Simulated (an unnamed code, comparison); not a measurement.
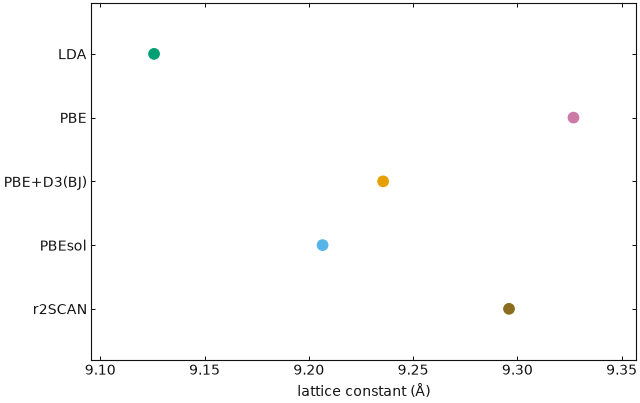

The plot gives the lattice constant a (C2/m, standard setting) of TiO, space group C2/m (No. 12) by several levels of theory; the measured value is left out.

Calculation (unnamed code): density functional and related methods for the ideal system with static nuclei, beside a published experiment.

The measurement: X-ray powder diffraction, Rietveld-like full-profile analysis; sintered polycrystal, long annealed and slowly cooled, O/Ti = 0.99.

Settings: LDA: 420 eV, k mesh 10×10×6, own relaxed cell; PBE: 420 eV, k mesh 10×10×6, own relaxed cell; PBE+D3(BJ): 420 eV, k mesh 10×10×6, own relaxed cell; PBEsol: 420 eV, k mesh 10×10×6, own relaxed cell; r2SCAN: 500 eV, k mesh 10×10×6, own relaxed cell.

Question: Where does the measured value lie?

Answer: The measured value is 9.342 Å. Nearest: PBE. From nearest to farthest: PBE 9.327 (−0.2 %); r2SCAN 9.296 (−0.5 %); PBE+D3(BJ) 9.236 (−1.1 %); PBEsol 9.207 (−1.4 %); LDA 9.126 (−2.3 %) (values in Å). All levels that don't agree with it within its uncertainty lie below the measurement.

Keep in mind: measured value quoted from an earlier experiment; about the measurement: vacancy-ordered Ti5O5 cell (vacancies on both sublattices), O/Ti 0.99; XRD details in earlier paper; about the measurement and the calculation: same cell edge; c of the paper's A12/m1 setting is a in C2/m.

Wall time of the runs with 10 atoms in the input, where recorded: PBE single point, 2.5 s; PBE cell relaxation (2 runs), 22 to 45 s each; LDA cell relaxation, 75 s; PBEsol cell relaxation, 85 s; PBE+D3(BJ) cell relaxation, 89 s; r2SCAN cell relaxation, 1.9 min. They ran on 4 threads of Intel Xeon 6975P-C (Granite Rapids). This isn't a like-for-like benchmark. The hosts were shared with other jobs. The unnamed code was a development build.
